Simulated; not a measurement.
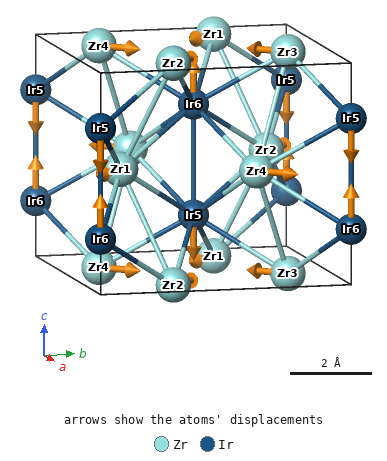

Lattice vibrations of crystalline Zr2Ir, at the zone centre. The optical levels lie at 78 (×2), 89 (×2), 105, 133, 137, 139, 156, 162, 175 (×4), 208 cm⁻¹. One mode is drawn. Displacements are drawn as orange arrows; their common scale and sign are arbitrary. Style: ball-and-stick. Shown: the conventional cell (2 times the calculation's cell), slightly off an axis. Lengths and directions refer to the drawn axes.

The calculation used an electronic-structure code, DFT LDA, scalar-relativistic, plane waves, PAW. Set-up: plane-wave cutoff 420 eV; k-point mesh 8 × 8 × 8; occupations fermi dirac; smearing width 0.15 eV; no spin polarisation.

The frequencies depend somewhat on the k-mesh and the smearing.

Q: To which level does it belong?

A: The level at 208 cm⁻¹. This is the A₂g mode, the highest optical level, silent by symmetry (neither infrared- nor Raman-active). Atoms of one kind move against one another, with no net shift of any sublattice; the kinetic energy is shared as Ir 51 %, Zr 49 %.

The LDA phonon run behind this took 13 min of wall time on 2 threads of Intel Xeon at 2.5 GHz (Skylake/Cascade Lake), with a peak memory of 4.1 GiB. The host was shared, so the time is rough. The program was a development build.
